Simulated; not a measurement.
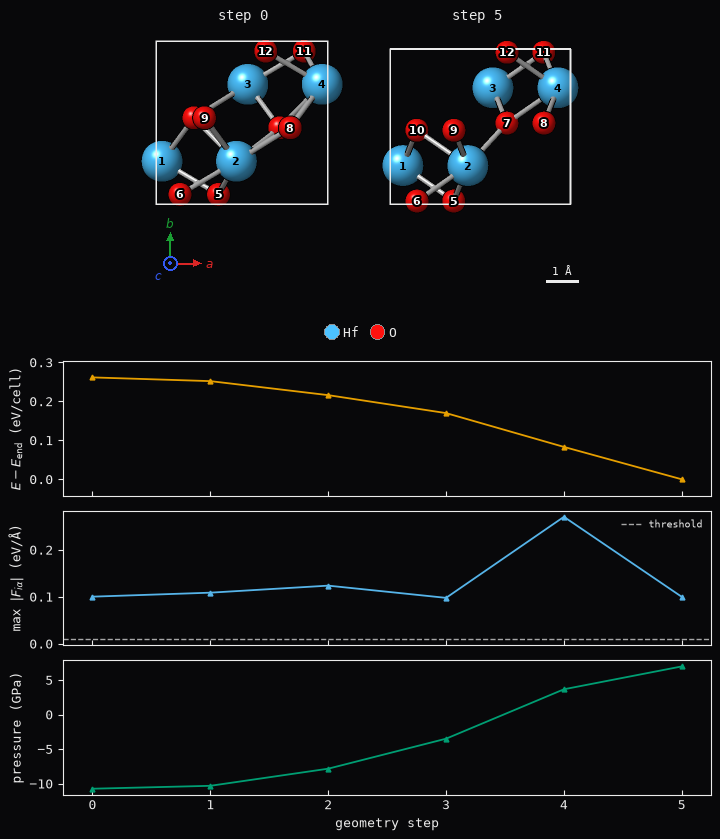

First and last geometry of a relaxation of a crystal of HfO2 (set up in Pca2_1), with the history of the run. The picture is a ball-and-stick view of the cell of the calculation, seen along the c axis.

Case: volume × 1.06, shape and atoms relaxed.

All numbers below come from DFT PBE, scalar-relativistic, plane waves, PAW.

The input:
```yaml
crystal:
  lattice:
    - [5.4179944665, 0.0, 0.0]
    - [0.0, 5.1544267532, 0.0]
    - [0.0, 0.0, 5.1957601472]
  atoms:
    - { symbol: Hf, position: [0.033282823, 0.2643984635, 0.2357496753] }
    - { symbol: Hf, position: [0.466717177, 0.2643984635, 0.7357496753] }
    - { symbol: Hf, position: [0.533282823, 0.7356015365, 0.2357496753] }
    - { symbol: Hf, position: [0.966717177, 0.7356015365, 0.7357496753] }
    - { symbol: O, position: [0.3622044361, 0.0610286228, 0.387899911] }
    - { symbol: O, position: [0.1377955639, 0.0610286228, 0.887899911] }
    - { symbol: O, position: [0.7193074751, 0.469281319, 0.4893504137] }
    - { symbol: O, position: [0.7806925249, 0.469281319, 0.9893504137] }
    - { symbol: O, position: [0.2806925249, 0.530718681, 0.9893504137] }
    - { symbol: O, position: [0.2193074751, 0.530718681, 0.4893504137] }
    - { symbol: O, position: [0.8622044361, 0.9389713772, 0.387899911] }
    - { symbol: O, position: [0.6377955639, 0.9389713772, 0.887899911] }
basis:
  ecutwfc: 420
kpoints:
  mp_grid: { grid: [4, 6, 6] }
hamiltonian:
  xc: pbe
scf:
  occupations: { method: gaussian, width: 0.02 }
output:
  forces: true
  stress: true
  eigenvalues: true
relax:
  adjacent_minimum: "off"
  f_tol: 0.01
  max_steps: 30
  cell: { stress_tol: 0.1, fix: [volume] }
```

Launched with:
```bash
dft run input.yaml --threads 4 --pin off --max-ram 10240MiB --backend cpu --events-out ev --progress --plain --runs-dir out
```

Question: Did the run converge, and what did it change?

Answer: The run was cut off at its time limit before the relaxation converged, so the last structure is only a point on the way. After 5 geometry steps the energy has fallen by 0.262 eV per cell of the calculation. The largest force component goes from 0.1 to 0.1 eV/Å. The pressure goes from −10.72 to 6.97 GPa. The largest moves relative to the cell, 0.53 Å, are those of O7, O8, O9 and O10. O8 goes along [3 2 2]. By element the largest moves are O 0.53 Å, Hf 0.27 Å. The drawn cell changes at constant volume: a 5.418 → 5.688 Å (+5.0 %), b 5.154 → 4.909 Å (−4.8 %), c unchanged at 5.196 Å. Among the contacts that change: Hf1–O7 2.397 → 3.232 Å, Hf1–Hf2 3.502 → 3.311 Å, Hf1–O9 2.307 → 2.158 Å, Hf1–O8 2.151 → 2.033 Å. Near contacts open, among them: Hf1–O7 (2.40 → 3.23 Å), Hf2–O8 (2.40 → 3.23 Å), Hf3–O10 (2.40 → 3.23 Å), Hf4–O9 (2.40 → 3.23 Å). Bond angles that change, for instance: O5–Hf3–O7 119.5° → 96.7°, O7–Hf3–O12 134.2° → 155.3°, Hf1–O8–Hf3 109.4° → 127.5°. The space group stays Pca2_1 (No. 29). The run took 6.4 min on 4 threads of AMD EPYC (Zen 3) (shared host), peak memory 0.87 GiB.

```
step  E − E(0), meV/atom  largest force component, eV/Å  pressure, GPa
   0                0.00                         0.1004         -10.72
   1               -0.80                         0.1089         -10.30
   2               -3.80                         0.1239          -7.83
   3               -7.64                         0.0978          -3.49
   4              -14.87                         0.2704           3.67
   5              -21.81                         0.1000           6.97
```
